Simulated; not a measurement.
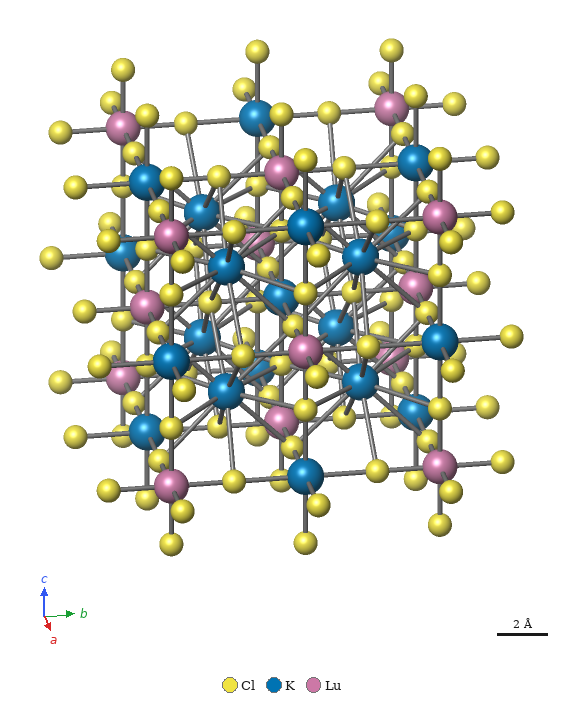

Fig. 1: The starting structure (ball-and-stick view of the cell 4 times as large as that of the calculation, set on its symmetry axes, seen at an oblique angle; bonded neighbours outside the cell are drawn too). An atom can appear more than once, as a periodic image.

**K3LuCl6: geometry relaxation (part 1 of 2)**

The run: geometry relaxation of K3LuCl6 (10 atoms in the cell). Method and program: DFT PBE+U, scalar-relativistic, plane waves, PAW, Ueff = 7 eV on Cl p, no spin polarisation.

The structure derives from a Materials Project entry.

## The program's output
```
Cl: projections on atomic orbitals take those of the free atom [Ne] 3s2 3p5, of charge +0.00 (hamiltonian.pseudopotentials.projection_atoms); the dataset's partial waves leave at most 2.1e-7 of an orbital's norm unspanned inside its sphere
K: projections on atomic orbitals take those of the free atom [Ne] 3s2 3p6 4s1, of charge +0.00 (hamiltonian.pseudopotentials.projection_atoms); the dataset's partial waves leave at most 2.3e-7 of an orbital's norm unspanned inside its sphere
Lu: projections on atomic orbitals take those of the free atom [Kr 4d10] 4f14 5s2 5p6 5d1 6s2, of charge +0.00 (hamiltonian.pseudopotentials.projection_atoms); the dataset's partial waves leave at most 5.1e-5 of an orbital's norm unspanned inside its sphere
Engine: dft, x86_64-unknown-linux-gnu
Pseudopotentials: kind: paw
Pseudopotential: Cl, paw, valence charge 7, recommended cutoff 420 eV (normal), Cl.paw
Pseudopotential: K, paw, valence charge 9, recommended cutoff 420 eV (normal), K.paw
Pseudopotential: Lu, paw, valence charge 25, recommended cutoff 420 eV (normal), Lu.paw
Functional definition: PBE
  parameter kappa = 0.804
  parameter beta = 0.06672455060314922
  exchange = pbe_x(kappa = kappa, mu = beta*pi^2/3)
  correlation = pbe_c(beta = beta)
Crystal: 10 atoms, lattice volume = 332.568 Å³
Basis set: ecut = 420 eV, 6423 PW (Γ), exchange–correlation on 108×108×108 points (8 copies of the dense FFT grid, shifted against one another)
Bands: 57, of which v1, the nominal top of the filled ones, is band 47 counted from 1 (46 counted from 0)
Symmetry: 48 space group operations
Space group: Fm-3m (ITA 225), of the structure as read, at distance tolerance 6.9e-5 Å
k-points: 8 of 64
Non-local potential: Cl, projectors of the file, l = 0: 2, l = 1: 2, l = 2: 2
Non-local potential: K, projectors of the file, l = 0: 3, l = 1: 2, l = 2: 2
Non-local potential: Lu, projectors of the file, l = 0: 3, l = 1: 2, l = 2: 2, l = 3: 3
PAW form: soft (Blöchl's): semilocal exchange-correlation on the pseudo side does not see the compensation charge
PAW one-centre angular grid: Cl, 110 points (default); XC on 64 Gauss nodes
PAW one-centre angular grid: K, 110 points (default); XC on 64 Gauss nodes
PAW one-centre angular grid: Lu, 590 points (default); XC on 64 Gauss nodes
Initial density: superposition of atomic densities (chi_scale 0.1, normalization cell, long waves of neutral atoms under a Hubbard term (reshape's long-wave potential 0.01 eV rms, cloud 3.05 Å wide))
Initial wavefunctions: pseudopotential atomic-orbital guess
Functional: x = pbe(κ = 0.804, μ = 0.2195149727645171), c = pbe(β = 0.06672455060314922)
SCF iter   1: F=—  HF=-25840.069152 eV  |F-HF|=—  |Δ(HF+E_count)|=         —  Δρ=5.32e-2  dr2=1.24e1  ethr=3.10e-3  ⟨swp⟩=8.6  Hψ=1911  notcnv=0
preconditioner: auto → Resta (q_TF=auto, 2.210 Å⁻¹)  ε∞=2.8  [insulator: Δε(μ)=4.363 eV  Ē_g=13.418 eV  σ=0.020 eV  W_gap=1.00  n_scr=58 (ndim 8)  ℏωp=18.2 eV  f_vac=0.029  D(μ)=0.00/eV (n_scr^D=0)  ε∞_Penn≈2.8]
SCF iter   2: F=—  HF=-25837.009733 eV  |F-HF|=—  |Δ(HF+E_count)|=    3.06e0  Δρ=1.49e-2  dr2=1.32e0  ethr=3.10e-3  ⟨swp⟩=3.9  Hψ=1215  notcnv=0  defer=38
SCF iter   3: F=—  HF=-25836.887995 eV  |F-HF|=—  |Δ(HF+E_count)|=   1.22e-1  Δρ=1.12e-2  dr2=5.47e-1  ethr=1.40e-3  ⟨swp⟩=3.0  Hψ=925  notcnv=0  defer=38
SCF iter   4: F=—  HF=-25836.782136 eV  |F-HF|=—  |Δ(HF+E_count)|=   1.06e-1  Δρ=4.85e-3  dr2=9.18e-2  ethr=5.82e-4  ⟨swp⟩=3.2  Hψ=988  notcnv=0  defer=37
SCF iter   5: F=—  HF=-25836.826088 eV  |F-HF|=—  |Δ(HF+E_count)|=   4.40e-2  Δρ=1.39e-3  dr2=1.22e-2  ethr=9.76e-5  ⟨swp⟩=2.4  Hψ=960  notcnv=0  defer=37
SCF iter   6: F=—  HF=-25836.828494 eV  |F-HF|=—  |Δ(HF+E_count)|=   2.41e-3  Δρ=2.55e-4  dr2=2.65e-4  ethr=1.29e-5  ⟨swp⟩=3.0  Hψ=877  notcnv=0  defer=37
SCF iter   7: F=—  HF=-25836.828954 eV  |F-HF|=—  |Δ(HF+E_count)|=   4.61e-4  Δρ=1.06e-4  dr2=4.54e-5  ethr=2.82e-7  ⟨swp⟩=2.0  Hψ=837  notcnv=0  defer=37
SCF iter   8: F=—  HF=-25836.828913 eV  |F-HF|=—  |Δ(HF+E_count)|=   4.12e-5  Δρ=2.28e-5  dr2=3.04e-6  ethr=4.83e-8  ⟨swp⟩=2.0  Hψ=836  notcnv=0  defer=37
SCF iter   9: F=—  HF=-25836.828915 eV  |F-HF|=—  |Δ(HF+E_count)|=   1.47e-6  Δρ=7.57e-6  dr2=4.17e-7  ethr=3.24e-9  ⟨swp⟩=2.0  Hψ=795  notcnv=0  defer=37
SCF iter  10: F=-25836.828915 eV  HF=-25836.828915 eV  |F-HF|=3.42e-10  |Δ(HF+E_count)|=   1.40e-7  Δρ=1.71e-6  dr2=1.52e-8  ethr=1.06e-10  ⟨swp⟩=21.1  Hψ=4064  notcnv=0
SCF 1 converged in 10 iterations: F = -25836.828915 eV  dr2 = 1.52e-8
  greatest PAW one-centre occupation: 0.997 electrons in one spin orbital (limit 2), on the Lu atom at site 9 (counted from 0), in its partial waves of l = 0
relax step   1: F+E_penalty+E_count = -25836.82891491 eV  Δ(F+E_penalty+E_count) = +0.000e0 eV  max|allowed force component| = 4.367e-1 eV/Å  Δτ_max = 0.0000 Å  P = +1.980 GPa  Ω = 332.568 Å³  (10 SCF iters, dr2 threshold 1.00e-7 eV, accepted)
Crystal: 10 atoms, lattice volume = 347.369 Å³
Basis set: ecut = 420 eV, 6855 PW (Γ), exchange–correlation on 108×108×108 points (8 copies of the dense FFT grid, shifted against one another)
Initial density: handed on by an earlier stage of this run
Initial wavefunctions: those handed on with the density
iter 1 solved again at ethr=6.19e-5 eV; its pass at ethr=3.10e-3 eV (dr2=5.82e-2 eV) is discarded
SCF iter   1: F=—  HF=-25836.972332 eV  |F-HF|=—  |Δ(HF+E_count)|=         —  Δρ=2.44e-3  dr2=5.81e-2  ethr=6.19e-5  ⟨swp⟩=4.1  Hψ=2608  notcnv=0
preconditioner: auto → Resta (q_TF=auto, 2.194 Å⁻¹)  ε∞=2.9  [insulator: Δε(μ)=7.522 eV  Ē_g=12.997 eV  σ=0.020 eV  W_gap=1.00  n_scr=58 (ndim 8)  ℏωp=17.8 eV  f_vac=0.229  D(μ)=0.00/eV (n_scr^D=0)  ε∞_Penn≈2.9]
SCF iter   2: F=—  HF=-25836.954816 eV  |F-HF|=—  |Δ(HF+E_count)|=   1.75e-2  Δρ=1.18e-3  dr2=1.15e-2  ethr=6.18e-5  ⟨swp⟩=5.0  Hψ=1008  notcnv=0
SCF iter   3: F=—  HF=-25836.951513 eV  |F-HF|=—  |Δ(HF+E_count)|=   3.30e-3  Δρ=6.56e-4  dr2=2.00e-3  ethr=1.22e-5  ⟨swp⟩=3.6  Hψ=1035  notcnv=0  defer=38
SCF iter   4: F=—  HF=-25836.949175 eV  |F-HF|=—  |Δ(HF+E_count)|=   2.34e-3  Δρ=2.85e-4  dr2=3.87e-4  ethr=2.13e-6  ⟨swp⟩=3.1  Hψ=968  notcnv=0  defer=38
SCF iter   5: F=—  HF=-25836.949093 eV  |F-HF|=—  |Δ(HF+E_count)|=   8.18e-5  Δρ=5.80e-5  dr2=2.21e-5  ethr=4.11e-7  ⟨swp⟩=2.1  Hψ=816  notcnv=0  defer=36
SCF iter   6: F=—  HF=-25836.949098 eV  |F-HF|=—  |Δ(HF+E_count)|=   4.52e-6  Δρ=1.40e-5  dr2=9.43e-7  ethr=1.06e-9  ⟨swp⟩=20.4  Hψ=5416  notcnv=0
SCF iter   7: F=-25836.949098 eV  HF=-25836.949098 eV  |F-HF|=7.90e-8  |Δ(HF+E_count)|=   5.67e-7  Δρ=4.95e-6  dr2=1.45e-7  ethr=1.00e-9  ⟨swp⟩=12.2  Hψ=3901  notcnv=0
SCF 2 converged in 7 iterations: F = -25836.949098 eV  dr2 = 1.45e-7
relax step   2: F+E_penalty+E_count = -25836.94909801 eV  Δ(F+E_penalty+E_count) = -1.202e-1 eV  max|allowed force component| = 2.330e-1 eV/Å  Δτ_max = 0.0393 Å  P = +0.279 GPa  Ω = 347.369 Å³  energy of the carried Pulay correction = -7.206e-4 eV  (7 SCF iters, dr2 threshold 1.00e-6 eV, accepted)
Crystal: 10 atoms, lattice volume = 365.016 Å³
Basis set: ecut = 420 eV, 7119 PW (Γ), exchange–correlation on 108×108×108 points (8 copies of the dense FFT grid, shifted against one another)
iter 1 solved again at ethr=2.24e-5 eV; its pass at ethr=3.10e-3 eV (dr2=2.10e-2 eV) is discarded
SCF iter   1: F=—  HF=-25836.990217 eV  |F-HF|=—  |Δ(HF+E_count)|=         —  Δρ=1.97e-3  dr2=1.89e-2  ethr=2.24e-5  ⟨swp⟩=4.6  Hψ=2892  notcnv=0
preconditioner: auto → Resta (q_TF=auto, 2.176 Å⁻¹)  ε∞=2.8  [insulator: Δε(μ)=7.462 eV  Ē_g=12.927 eV  σ=0.020 eV  W_gap=1.00  n_scr=58 (ndim 8)  ℏωp=17.4 eV  f_vac=0.256  D(μ)=0.00/eV (n_scr^D=0)  ε∞_Penn≈2.8]
SCF iter   2: F=—  HF=-25836.984472 eV  |F-HF|=—  |Δ(HF+E_count)|=   5.74e-3  Δρ=9.61e-4  dr2=4.69e-3  ethr=2.01e-5  ⟨swp⟩=4.5  Hψ=1045  notcnv=0
SCF iter   3: F=—  HF=-25836.983379 eV  |F-HF|=—  |Δ(HF+E_count)|=   1.09e-3  Δρ=4.45e-4  dr2=1.02e-3  ethr=4.99e-6  ⟨swp⟩=2.9  Hψ=922  notcnv=0  defer=20
SCF iter   4: F=—  HF=-25836.982584 eV  |F-HF|=—  |Δ(HF+E_count)|=   7.95e-4  Δρ=2.29e-4  dr2=2.45e-4  ethr=1.08e-6  ⟨swp⟩=3.0  Hψ=1138  notcnv=0  defer=24
SCF iter   5: F=—  HF=-25836.982457 eV  |F-HF|=—  |Δ(HF+E_count)|=   1.27e-4  Δρ=5.42e-5  dr2=1.50e-5  ethr=2.60e-7  ⟨swp⟩=2.8  Hψ=881  notcnv=0  defer=24
SCF iter   6: F=-25836.982462 eV  HF=-25836.982461 eV  |F-HF|=5.41e-7  |Δ(HF+E_count)|=   4.22e-6  Δρ=1.22e-5  dr2=6.73e-7  ethr=1.06e-9  ⟨swp⟩=20.1  Hψ=5758  notcnv=0
SCF 3 converged in 6 iterations: F = -25836.982462 eV  dr2 = 6.73e-7
relax step   3: F+E_penalty+E_count = -25836.98246152 eV  Δ(F+E_penalty+E_count) = -3.336e-2 eV  max|allowed force component| = 5.298e-2 eV/Å  Δτ_max = 0.0514 Å  P = -0.108 GPa  Ω = 365.016 Å³  energy of the carried Pulay correction = -1.540e-3 eV  (6 SCF iters, dr2 threshold 1.00e-6 eV, accepted)
Crystal: 10 atoms, lattice volume = 360.809 Å³
iter 1 solved again at ethr=1.21e-6 eV; its pass at ethr=3.10e-3 eV (dr2=1.14e-3 eV) is discarded
SCF iter   1: F=—  HF=-25836.986788 eV  |F-HF|=—  |Δ(HF+E_count)|=         —  Δρ=4.60e-4  dr2=1.06e-3  ethr=1.21e-6  ⟨swp⟩=4.1  Hψ=2626  notcnv=0
preconditioner: auto → Resta (q_TF=auto, 2.180 Å⁻¹)  ε∞=2.8  [insulator: Δε(μ)=7.393 eV  Ē_g=12.956 eV  σ=0.020 eV  W_gap=1.00  n_scr=58 (ndim 8)  ℏωp=17.5 eV  f_vac=0.241  D(μ)=0.00/eV (n_scr^D=0)  ε∞_Penn≈2.8]
SCF iter   2: F=—  HF=-25836.986484 eV  |F-HF|=—  |Δ(HF+E_count)|=   3.04e-4  Δρ=2.27e-4  dr2=2.34e-4  ethr=1.12e-6  ⟨swp⟩=2.0  Hψ=816  notcnv=0
SCF iter   3: F=—  HF=-25836.986411 eV  |F-HF|=—  |Δ(HF+E_count)|=   7.26e-5  Δρ=1.28e-4  dr2=9.22e-5  ethr=2.49e-7  ⟨swp⟩=2.9  Hψ=884  notcnv=0
SCF iter   4: F=—  HF=-25836.986229 eV  |F-HF|=—  |Δ(HF+E_count)|=   1.82e-4  Δρ=4.90e-5  dr2=1.36e-5  ethr=9.81e-8  ⟨swp⟩=3.0  Hψ=909  notcnv=0
SCF iter   5: F=—  HF=-25836.986229 eV  |F-HF|=—  |Δ(HF+E_count)|=   3.47e-7  Δρ=1.07e-5  dr2=4.43e-7  ethr=1.45e-8  ⟨swp⟩=2.0  Hψ=831  notcnv=0
SCF iter   6: F=-25836.986229 eV  HF=-25836.986229 eV  |F-HF|=7.35e-9  |Δ(HF+E_count)|=   2.09e-7  Δρ=2.47e-6  dr2=2.21e-8  ethr=1.87e-10  ⟨swp⟩=18.5  Hψ=5050  notcnv=0
SCF 4 converged in 6 iterations: F = -25836.986229 eV  dr2 = 2.21e-8
relax step   4: F+E_penalty+E_count = -25836.98622919 eV  Δ(F+E_penalty+E_count) = -3.768e-3 eV  max|allowed force component| = 2.605e-3 eV/Å  Δτ_max = 0.0109 Å  P = -0.020 GPa  Ω = 360.809 Å³  energy of the carried Pulay correction = -1.348e-3 eV  (6 SCF iters, dr2 threshold 1.75e-7 eV, accepted)
Initial wavefunctions: pseudopotential atomic-orbital guess (no wavefunctions were taken with the density)
iter 1 solved again at ethr=4.68e-7 eV; its pass at ethr=3.10e-3 eV (dr2=4.40e-4 eV) is discarded
SCF iter   1: F=—  HF=-25836.987663 eV  |F-HF|=—  |Δ(HF+E_count)|=         —  Δρ=7.03e-5  dr2=1.66e-6  ethr=4.68e-7  ⟨swp⟩=4.2  Hψ=3080  notcnv=0
preconditioner: auto → Resta (q_TF=auto, 2.180 Å⁻¹)  ε∞=2.8  [insulator: Δε(μ)=7.415 eV  Ē_g=12.953 eV  σ=0.020 eV  W_gap=1.00  n_scr=58 (ndim 8)  ℏωp=17.5 eV  f_vac=0.242  D(μ)=0.00/eV (n_scr^D=0)  ε∞_Penn≈2.8]
SCF iter   2: F=—  HF=-25836.987819 eV  |F-HF|=—  |Δ(HF+E_count)|=   1.56e-4  Δρ=4.11e-5  dr2=1.63e-6  ethr=1.77e-9  ⟨swp⟩=3.0  Hψ=875  notcnv=0
SCF iter   3: F=—  HF=-25836.987866 eV  |F-HF|=—  |Δ(HF+E_count)|=   4.64e-5  Δρ=2.63e-5  dr2=3.03e-7  ethr=1.74e-9  ⟨swp⟩=2.1  Hψ=819  notcnv=0
SCF iter   4: F=—  HF=-25836.987914 eV  |F-HF|=—  |Δ(HF+E_count)|=   4.79e-5  Δρ=4.60e-6  dr2=8.26e-9  ethr=3.22e-10  ⟨swp⟩=2.0  Hψ=824  notcnv=0
SCF iter   5: F=—  HF=-25836.987915 eV  |F-HF|=—  |Δ(HF+E_count)|=   1.21e-6  Δρ=8.64e-7  dr2=1.09e-9  ethr=8.79e-12  ⟨swp⟩=2.0  Hψ=832  notcnv=0
SCF iter   6: F=-25836.987915 eV  HF=-25836.987915 eV  |F-HF|=3.27e-10  |Δ(HF+E_count)|=   3.26e-8  Δρ=1.39e-7  dr2=6.09e-11  ethr=1.00e-12  ⟨swp⟩=7.5  Hψ=2764  notcnv=0
SCF 5 converged in 6 iterations: F = -25836.987915 eV  dr2 = 6.09e-11
relax step   5: F+E_penalty+E_count = -25836.98791478 eV  Δ(F+E_penalty+E_count) = -1.686e-3 eV  max|allowed force component| = 2.435e-3 eV/Å  Δτ_max = 0.0000 Å  P = -0.016 GPa  Ω = 360.809 Å³  stress off target by 1.56e-2 GPa  SCF on the basis re-selected at this cell (its energy is not comparable with the rows above)  (6 SCF iters)
```

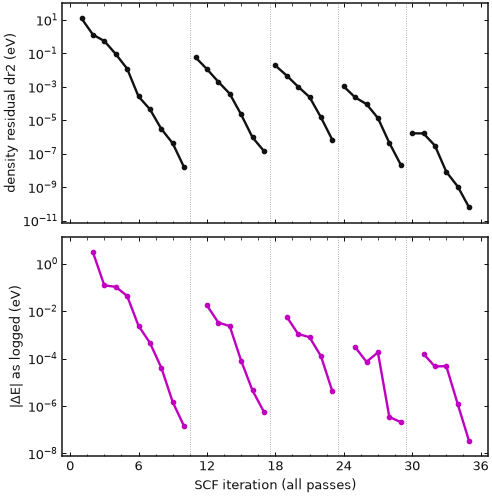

Fig. 2: Convergence of the self-consistent field: density residual dr2 and size of the energy change against the SCF iteration. The dotted lines part the SCF passes of the relaxation: geometry steps, rejected trials and re-solves on a re-selected basis. The 5 passes take 6 to 10 iterations each, 35 in all.

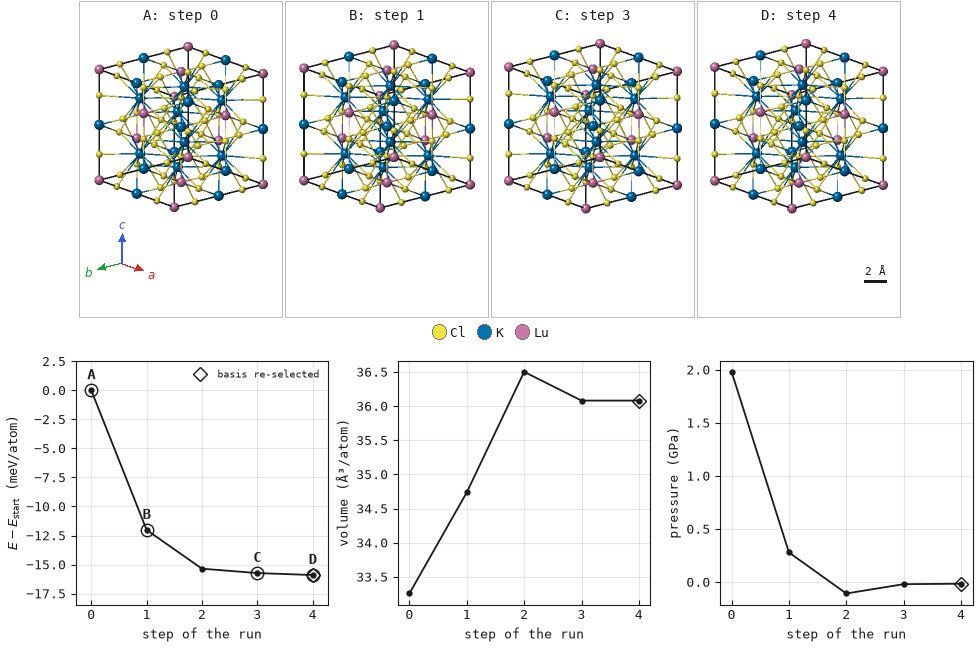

Fig. 3: Frames of the relaxation (ball-and-stick view of the cell 4 times as large as that of the calculation, set on its symmetry axes, seen at an oblique angle) above the curves, on which the letters mark them (the first geometry is step 0 here and step 1 in the log).

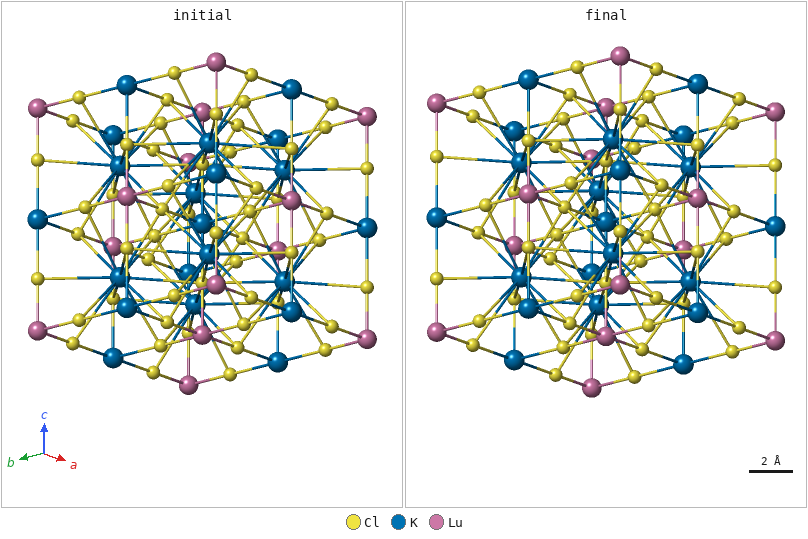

Fig. 4: Before (left) and after (right) the relaxation, at one scale (ball-and-stick view of the cell 4 times as large as that of the calculation, set on its symmetry axes, seen at an oblique angle). The atoms keep their places relative to the cell (all moves are under 0.005 Å). The drawn cell changes as follows: a = b = c 10.998 → 11.301 Å (+2.8 %); the volume changes by +8.5 %. Among the contacts that change: Cl1–K7 3.893 → 4.000 Å, Cl1–K9 2.935 → 3.017 Å, Cl1–Lu10 2.564 → 2.633 Å. The space group stays Fm-3m (No. 225). After 3 geometry steps the energy has fallen by 15.7 meV per atom. Largest force component: 0.44 eV/Å at the start, 0.0024 eV/Å at the end. Pressure: 1.98 GPa at the start and −0.02 GPa at the end. A last SCF at the same geometry on a re-selected plane-wave basis shifts the energy by −0.2 meV per atom. (Atoms are counted from 1 in the order of the input.)

```
basis re-selected at this cell: Δ(F+E_penalty+E_count) = -1.686e-3 eV, ΔP = +0.004 GPa vs the last step (what re-selecting the basis moved, of the pressure what is left beyond the Pulay correction that the steps carried, after the strain that the cell walked since its last selection, with what the two solves' SCF thresholds leave and, on support functions, any second-order correction that the steps lacked; it is no measure of the basis error at this ecutwfc). This SCF's stress stands 1.56e-2 GPa from its target on what of the cell is left free (relax.cell.stress_tol is 5.00e-2 GPa) and its largest allowed force component is 2.43e-3 eV/Å (relax.f_tol is 5.00e-3 eV/Å): within both
SCF converged after 6 iterations
Free energy (F): -25836.987915 eV
Harris-Foulkes:  -25836.987915 eV  (|F-HF|=3.27e-10)
Internal energy: -25836.987915 eV  (E = F + TS)
E sigma→0 (E₀):  -25836.987915 eV
Fermi energy:    1.411051 eV
```

Cost: the PBE+U cell relaxation behind this (10 atoms in its input) took 7.4 s of wall time on 8 threads of Intel Xeon 6975P-C (Granite Rapids), with a peak memory of 1.2 GiB. Command: `dft run input.yaml --threads 8 --pin off --max-ram 14336MiB --backend cpu --events-out ev --progress --plain --runs-dir out`. The host was shared with other jobs. The program was a development build.
